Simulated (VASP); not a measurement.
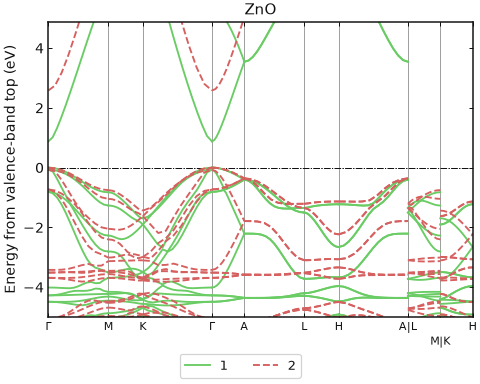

Band structures of wurtzite ZnO, space group P6_3mc (No. 186), 4 atoms in the cell (a = 3.249 Å, c = 5.206 Å (hexagonal axes)), by two methods on the same cell. Each is counted from its own valence-band top.

Question: Which curve is which? The methods: RPBE, TB-mBJ.

Answer: 1 is RPBE; 2 is TB-mBJ. RPBE gives a gap of 0.88 eV along the path and TB-mBJ gives a gap of 2.58 eV along the path.

Settings. RPBE: VASP PAW PBE potentials, release 64 (Zn, O), no spin polarisation, no spin-orbit coupling, 9×9×5 k mesh, 520 eV cutoff, Fermi-Dirac smearing of 0.05 eV (VASP 6.6.1). TB-mBJ: VASP PAW PBE potentials, release 64 (Zn, O), no spin polarisation, no spin-orbit coupling, 10×10×6 k mesh, 520 eV cutoff, Gaussian smearing of 0.02 eV (VASP 6.6.1).

The PAW data sets were made with another functional. LDA, GGA and most meta-GGA functionals understate gaps. TB-mBJ: this is a model potential built to give gaps, with no total energy.

Wall-clock times with 4 atoms in the input: RPBE band structure, 42 s on one MPI rank of Intel Xeon 6975P-C (Granite Rapids); TB-mBJ band structure, 4 min on one MPI rank of Intel Xeon Platinum 8259CL (Skylake/Cascade Lake). Each time covers all that its run computed. The hosts were shared with other jobs.
